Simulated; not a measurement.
# Run report: PbSe, band-structure calculation

- system: PbSe (I4/mmm, 2 atoms in the cell)
- method: DFT, PBEsol, all-electron LAPW, scalar-relativistic, no spin polarisation

The structure derives from an entry of the Crystallography Open Database. It belongs to a series of runs on one base structure; here: zz strain of -1 %.

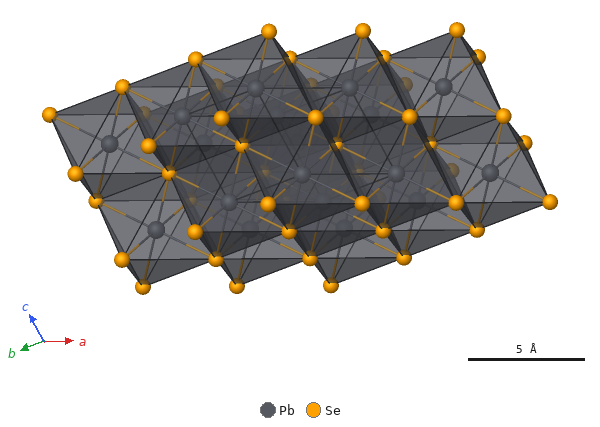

**Figure 1.** The structure (polyhedral view of the reduced cell, repeated 2 × 2 × 1, seen at an oblique angle; polyhedra are completed across the faces of the cell).

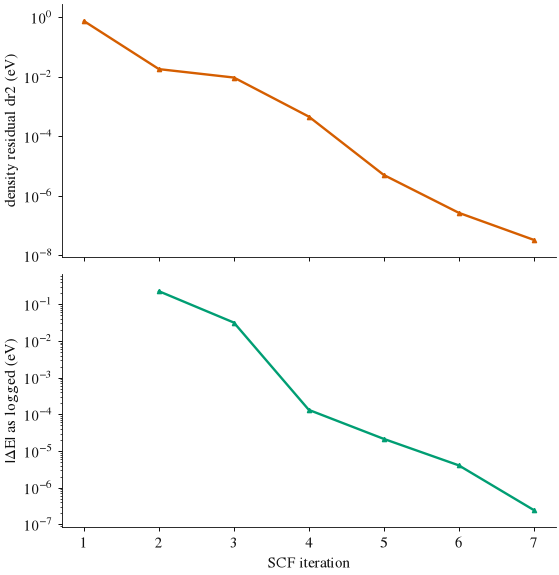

**Figure 2.** Convergence of the self-consistent field: density residual dr2 and size of the energy change against the SCF iteration. The residual falls at every step.

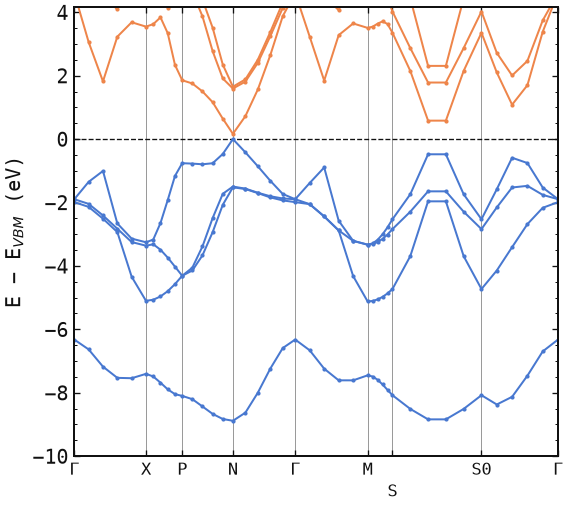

**Figure 3.** Band structure along Γ–X–P–N–Γ–M–S–S0–Γ, with energies from the valence-band top. There is a gap of 0.17 eV on this path, direct, at N.

The input that produced these results follows, with the program's output.

Input file:
```yaml
crystal:
  lattice:
    - [0.0, 3.06215, 3.0315285]
    - [3.06215, 0.0, 3.0315285]
    - [3.06215, 3.06215, 0.0]
  atoms:
    - { symbol: Pb, position: [0.0, 0.0, 0.0] }
    - { symbol: Se, position: [0.5, 0.5, 0.5] }
kpoints:
  mp_grid: { grid: [7, 7, 7] }
  band_path:
    path:
      - [0.0, 0.0, 0.0]
      - [0.0, 0.5, 0.5]
      - [0.25, 0.75, 0.5]
      - [0.0, 0.5, 0.0]
      - [0.0, 0.0, 0.0]
      - [0.5, 0.5, 0.0]
      - [0.3775380063, 0.6224619937, 0.0]
      - [-0.3775380063, 0.3775380063, 0.0]
      - [0.0, 0.0, 0.0]
    npoints: 5
scf:
  occupations: { method: fermi_dirac, width: 0.02 }
hamiltonian:
  xc: pbesol
  pseudopotentials: { kind: all_electron, lapw: { basis_error: 0.0005 } }
output:
  forces: true
  stress: true
  eigenvalues: true
```

Run as:
```bash
dft run input.yaml --threads 1 --pin off --max-ram 3072MiB --backend cpu --events-out ev --progress --plain --runs-dir out
```

The program's output:
```
LAPW: plane waves up to 7.409 Å⁻¹, error target 5.0e-4 eV per atom; small_component_spin mean_spin; Se in spheres of 1.432 Å, 24 of its electrons in bands, Dirac shells []; Pb in spheres of 1.600 Å, 36 of its electrons in bands, Dirac shells [] (how accurate: hamiltonian.pseudopotentials.lapw.basis_error, Limitations)
Engine: dft, x86_64-unknown-linux-gnu
Pseudopotentials: kind: all_electron
Pseudopotential: Pb, LAPW, valence charge 36, lapw/all_electron/scalar/gaussian/Pb, Koelling and Harmon's equation, gaussian nucleus
Pseudopotential: Se, LAPW, valence charge 24, lapw/all_electron/scalar/gaussian/Se, Koelling and Harmon's equation, gaussian nucleus
Functional definition: PBEsol
  exchange = pbesol_x
  correlation = pbesol_c
Crystal: 2 atoms, lattice volume = 56.852 Å³
Basis set: ecut = 209.14537050096726 eV, 395 PW (Γ), exchange–correlation at level 2
Bands: 36, of which v1, the nominal top of the filled ones, is band 30 counted from 1 (29 counted from 0)
Symmetry: 16 space group operations
Space group: I4/mmm (ITA 139), of the structure as read, at distance tolerance 3.8e-5 Å
k-points: 40 of 343
Non-local potential: Pb, projectors of the file, none
Non-local potential: Se, projectors of the file, none
Initial density: superposition of atomic densities (chi_scale 0.1, normalization cell, long waves kept (reshape's long-wave potential 0.00 eV rms))
Initial wavefunctions: plane waves of lowest kinetic energy (no species holds an atomic orbital)
Functional: x = pbesol(κ = 0.804, μ = 0.12345679012345678), c = pbesol(β = 0.046)
iter 1 solved again at ethr=1.23e-3 eV; its pass at ethr=1.00e-1 eV (dr2=7.38e-1 eV) is discarded
SCF iter   1: F=—  HF=-633997.296006 eV  |F-HF|=—  |Δ(HF+E_count)|=         —  Δρ=2.33e-2  dr2=7.38e-1  ethr=1.23e-3  ⟨swp⟩=2.0  Hψ=8854  notcnv=0
preconditioner: auto → none  [insulator: Δε(μ)=0.992 eV  Ē_g=16.821 eV  σ=0.020 eV  W_gap=1.00  n_scr=14 (ndim 8)  ℏωp=22.0 eV  f_vac=0.118  D(μ)=0.00/eV (n_scr^D=0)  ε∞_Penn≈2.7]
iter 2 solved again at ethr=2.99e-5 eV; its pass at ethr=1.23e-3 eV (dr2=1.79e-2 eV) is discarded
SCF iter   2: F=—  HF=-633997.070000 eV  |F-HF|=—  |Δ(HF+E_count)|=   2.26e-1  Δρ=5.34e-3  dr2=1.80e-2  ethr=2.99e-5  ⟨swp⟩=2.0  Hψ=7695  notcnv=0
SCF iter   3: F=—  HF=-633997.038445 eV  |F-HF|=—  |Δ(HF+E_count)|=   3.16e-2  Δρ=3.12e-3  dr2=9.39e-3  ethr=2.99e-5  ⟨swp⟩=2.5  Hψ=4541  notcnv=0
SCF iter   4: F=—  HF=-633997.038312 eV  |F-HF|=—  |Δ(HF+E_count)|=   1.32e-4  Δρ=7.87e-4  dr2=4.58e-4  ethr=1.57e-5  ⟨swp⟩=2.0  Hψ=4284  notcnv=0
SCF iter   5: F=—  HF=-633997.038334 eV  |F-HF|=—  |Δ(HF+E_count)|=   2.14e-5  Δρ=9.77e-5  dr2=5.04e-6  ethr=7.64e-7  ⟨swp⟩=2.0  Hψ=4290  notcnv=0
SCF iter   6: F=—  HF=-633997.038338 eV  |F-HF|=—  |Δ(HF+E_count)|=   4.07e-6  Δρ=1.58e-5  dr2=2.71e-7  ethr=8.40e-9  ⟨swp⟩=2.9  Hψ=4371  notcnv=0
SCF iter   7: F=-633997.038338 eV  HF=-633997.038338 eV  |F-HF|=2.03e-8  |Δ(HF+E_count)|=   2.47e-7  Δρ=5.40e-6  dr2=3.35e-8  ethr=4.51e-10  ⟨swp⟩=2.0  Hψ=4280  notcnv=0
SCF 1 converged in 7 iterations: F = -633997.038338 eV  dr2 = 3.35e-8
NSCF: frozen V_eff on 41 k-points
SCF converged after 7 iterations
Free energy (F): -633997.038338 eV
Harris-Foulkes:  -633997.038338 eV  (|F-HF|=2.03e-8)
Internal energy: -633997.038338 eV  (E = F + TS)
E sigma→0 (E₀):  -633997.038338 eV
Fermi energy:    11.894452 eV
--- Per-component energies (eV) ---
  E_band       = -3852.552872
  E_kinetic    = 722373.812698
  E_xc         = -12777.592799
  E_electrostatic = -1343593.258237  (all electrons and nuclei)
  E_smearing   = -0.000000  (= −TS)
  E_closure    = 0.000000  (closes the sum)
  E_atoms      = -633988.145556  (free atoms, spherical and without spin; not in F)
  Σ components = -633997.038338   (vs F -633997.038338, Δ=0.00e0)
  Basis errors (estimates in eV, not in F): energy 1.8e-4 per atom: plane waves 1.7e-4 (9.1e-5 summed), levels above the bands 1.3e-172, relativity 6.4e-9, radial functions 1.8e-5, core shells 2.2e-8; eigenvalues (radial functions only) 2.2e-6; not estimated: angular momenta, meshes, grids; target (lapw.basis_error) 5.0e-4; muffin-tin radii Se 1.432 Å, Pb 1.600 Å
--- Forces (eV/Å), atoms counted from 1 ---
  atom   1  Pb     0.00000000     0.00000000     0.00000000
  atom   2  Se    -0.00000000     0.00000000    -0.00000000
  max |Σ_I F_I| component: 1.16e-29 eV/Å
--- Stress (GPa, compression-positive) ---
       -0.508615       0.000000      -0.000000
        0.000000      -0.508615      -0.000000
       -0.000000      -0.000000       0.773541
  P = ⅓ Tr σ = -0.0812 GPa (-0.812 kbar)
--- Band table (eV; the first three rows and the last of 40) ---
  k-point 0: bands = ["-195.4497", "-135.1141", "-135.1141", "-135.1140", "-127.7129", "-116.7618", "-116.7598", "-116.7598", "-116.7594", "-116.7574", "-116.7574", "-116.7563", "-69.5054", "-69.5054", "-69.5002", "-35.5482", "-35.5478", "-35.5457", "-35.5457", "-35.5455", "-5.0195", "-5.0186", "-5.0173", "-5.0173", "-5.0159", "-1.9229", "5.4526", "9.7873", "9.8790", "9.8790", "16.3832", "16.3832", "16.6185", "18.1783", "18.1783", "18.2386"]
  k-point 1: bands = ["-195.4497", "-135.1141", "-135.1141", "-135.1140", "-127.7129", "-116.7618", "-116.7598", "-116.7598", "-116.7594", "-116.7574", "-116.7574", "-116.7563", "-69.5054", "-69.5054", "-69.5002", "-35.5482", "-35.5478", "-35.5457", "-35.5457", "-35.5455", "-5.0239", "-5.0214", "-5.0171", "-5.0113", "-5.0109", "-1.7663", "4.9366", "9.8766", "9.9268", "10.2073", "15.1234", "15.5444", "15.6933", "17.9657", "18.6300", "18.6560"]
  k-point 2: bands = ["-195.4497", "-135.1141", "-135.1141", "-135.1140", "-127.7129", "-116.7618", "-116.7598", "-116.7598", "-116.7594", "-116.7574", "-116.7574", "-116.7563", "-69.5055", "-69.5054", "-69.5002", "-35.5482", "-35.5478", "-35.5456", "-35.5456", "-35.5455", "-5.0346", "-5.0326", "-5.0158", "-4.9971", "-4.9957", "-1.3503", "3.8826", "10.0512", "10.0659", "10.8542", "13.4799", "14.2899", "14.3913", "18.3631", "19.7550", "19.7592"]
  k-point 39: bands = ["-195.4497", "-135.1141", "-135.1141", "-135.1140", "-127.7129", "-116.7618", "-116.7598", "-116.7598", "-116.7594", "-116.7574", "-116.7574", "-116.7563", "-69.5055", "-69.5055", "-69.5002", "-35.5483", "-35.5478", "-35.5456", "-35.5455", "-35.5455", "-5.1442", "-5.0327", "-5.0042", "-4.9737", "-4.9712", "-0.4074", "4.0498", "6.7901", "8.6174", "8.7545", "15.4863", "16.6959", "16.9998", "17.6550", "22.8891", "23.0713"]
```

Results in brief:

```tsv
quantity	value
outcome	converged
space group (tolerance 0.01 Å)	I4/mmm (139)
electrons in bands	60
free energy	−633997.0383 eV
Fermi energy	11.894 eV
gap on the k-point mesh	0.81 eV
pressure	−0.08 GPa
largest force (length of the vector)	under 0.001 eV/Å
hardware	1 thread of Intel Xeon @ 2.90GHz (Ice Lake), 64 GiB of memory available, shared host
wall time	16 s
peak memory	0.39 GiB
```

Remarks:

Spin–orbit coupling is left out, which matters for Pb.
